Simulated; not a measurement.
System: CO on a slab of content Si.

The given structure:
```yaml
crystal:
  lattice:
    - [7.73540, 0.00000, 0.00000]
    - [-3.86770, 6.69910, 0.00000]
    - [0.00000, 0.00000, 24.10540]
  atoms:
    - { symbol: Si, position: [0.66667, 0.33333, 0.35262] }
    - { symbol: Si, position: [0.66667, 0.83333, 0.35262] }
    - { symbol: Si, position: [0.16667, 0.33333, 0.35262] }
    - { symbol: Si, position: [0.16667, 0.83333, 0.35262] }
    - { symbol: Si, position: [0.50000, 0.50000, 0.38537] }
    - { symbol: Si, position: [0.50000, 0.00000, 0.38537] }
    - { symbol: Si, position: [0.00000, 0.50000, 0.38537] }
    - { symbol: Si, position: [0.00000, 0.00000, 0.38537] }
    - { symbol: Si, position: [0.00000, 0.50000, 0.48362] }
    - { symbol: Si, position: [0.00000, 0.00000, 0.48362] }
    - { symbol: Si, position: [0.50000, 0.50000, 0.48362] }
    - { symbol: Si, position: [0.50000, 0.00000, 0.48362] }
    - { symbol: Si, position: [0.83333, 0.66667, 0.51550] }
    - { symbol: Si, position: [0.83333, 0.16667, 0.51550] }
    - { symbol: Si, position: [0.33333, 0.66667, 0.51550] }
    - { symbol: Si, position: [0.33333, 0.16667, 0.51550] }
    - { symbol: Si, position: [0.33333, 0.66667, 0.61623] }
    - { symbol: Si, position: [0.33333, 0.16667, 0.61623] }
    - { symbol: Si, position: [0.83333, 0.66667, 0.61623] }
    - { symbol: Si, position: [0.83333, 0.16667, 0.61623] }
    - { symbol: Si, position: [0.16667, 0.83333, 0.64435] }
    - { symbol: Si, position: [0.16667, 0.33333, 0.64435] }
    - { symbol: Si, position: [0.66667, 0.83333, 0.64435] }
    - { symbol: Si, position: [0.66667, 0.33333, 0.64435] }
```

Calculation: adsorption at several starting sites on a slab cut from the named crystal, one adsorbate a surface cell, the lower planes held, the adsorption energy counts from the clean slab and the free, spin-polarised adsorbate, negative where bound, plane waves with PAW datasets, Γ-centred k mesh. Level: PBE, no spin polarisation.

| setting | value |
| --- | --- |
| crystal formula | Si |
| crystal space group number | 227 |
| Miller index h | 1 |
| Miller index k | 1 |
| Miller index l | 1 |
| top plane | Si |
| bottom plane | Si |
| planes | 6 |
| surface cell | (2, 2) |
| slab thickness as cut | 7.11 Å |
| vacuum | 17 Å |
| surface area | 51.82 Å² |
| wave cutoff | 420 eV |
| k mesh | 6×6×1 |
| occupations | Gaussian |
| smearing width | 0.05 eV |
| boundary | dipole corrected |
| adsorbate | CO |

Sites are named by a rule of distances and placed in fractions of the cell vectors a and b; the slab's top layers relax too; key: 1 = top site at (0.17, 0.83); 2 = hollow site at (0.00, 0.00).

Describe the result: the adsorption energy of each starting site.

Among these starts the lowest is no. 1, at −0.897 eV; no. 2 is 0.644 eV higher.

| starting site | adsorption energy (eV) | height over highest slab atom (Å) | dipole change (e Å) |
| --- | --- | --- | --- |
| no. 1 | −0.897 | 1.440 | 0.002 |
| no. 2 | −0.253 | 1.619 | −0.110 |

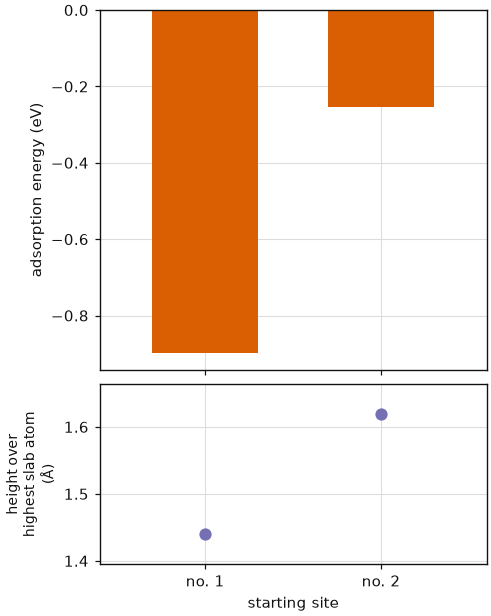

Note: xc potential rough in thin density.

Time and hardware: 3 timed runs behind this (PBE relaxation; inputs of 24 to 26 atoms) took 62 s to 8.5 min of wall time each, on 4 threads of Intel Xeon Platinum 8259CL (Skylake/Cascade Lake). Launch command: `dft run input.yaml --threads 4 --pin off --max-ram 10240MiB --backend cpu --events-out ev --progress --plain --runs-dir out`. The hosts were shared with other jobs. The program was a development build.
